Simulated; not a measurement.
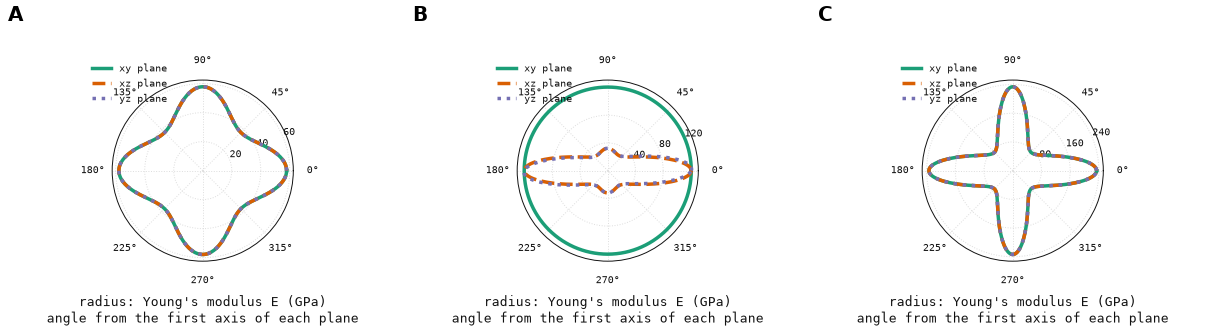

Each panel shows the Young's modulus as a function of direction in the xy, xz and yz planes for one of these solids: Cu₃N, Pm-3m (No. 221), 13.8 Å³/atom; NaCl, Fm-3m (No. 225), 21.8 Å³/atom; SnS₂, P-3m1 (No. 164), 22.4 Å³/atom.

How it was computed, with an electronic-structure code: plane-wave DFT, no spin polarisation; elastic constants in Voigt order on the axes of the given cell. Level: PBE.

Match the panels to the solids.

Answer. A is NaCl (E along x, y, z: 57.8, 57.8, 57.8 GPa); B is SnS₂ (E along x, y, z: 121, 121, 32.3 GPa); C is Cu₃N (E along x, y, z: 234, 234, 234 GPa).

For SnS₂, limits of the calculation: cell stressed by over 3 GPa.

Time and hardware: 3 timed runs behind this (PBE elastic-constant) took 3.7 to 99 s of wall time each, on 2 threads of Arm Neoverse V1 or Intel Xeon at 2.5 GHz (Skylake/Cascade Lake). Shared hosts; development build.
